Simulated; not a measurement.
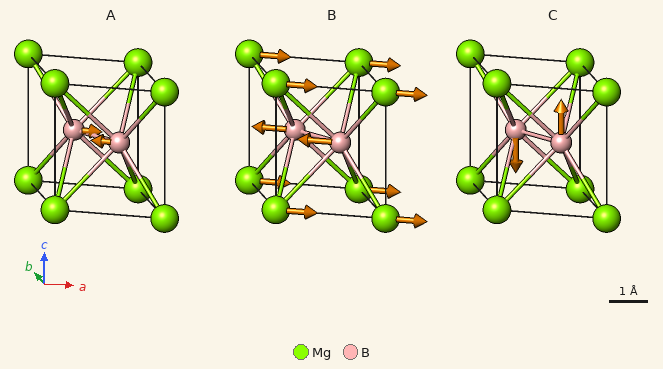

Modes of crystalline MgB₂, space group P6/mmm (No. 191), at the zone centre (one member of each degenerate set). Displacements are drawn as orange arrows; their common scale and sign are arbitrary. A ball-and-stick model of the cell of the calculation, seen slightly off an axis.

All numbers below come from DFT PBE, scalar-relativistic, plane waves, PAW.

The frequencies depend somewhat on the k-mesh and the smearing.

### Which are infrared-active and which Raman-active?

A is E₂g, Raman-active by symmetry (580 cm⁻¹). B is E₁u, infrared-active by symmetry (331 cm⁻¹). C is B₁g, silent by symmetry (neither infrared- nor Raman-active) (686 cm⁻¹). The crystal has a centre of inversion, so no mode is both. In a metal the free carriers screen the infrared response.

The PBE phonon run behind this took 2.5 min on one thread of Intel Xeon at 2.5 GHz (Skylake/Cascade Lake), with a peak memory of 0.92 GiB. The host was shared, and the program was a development build.
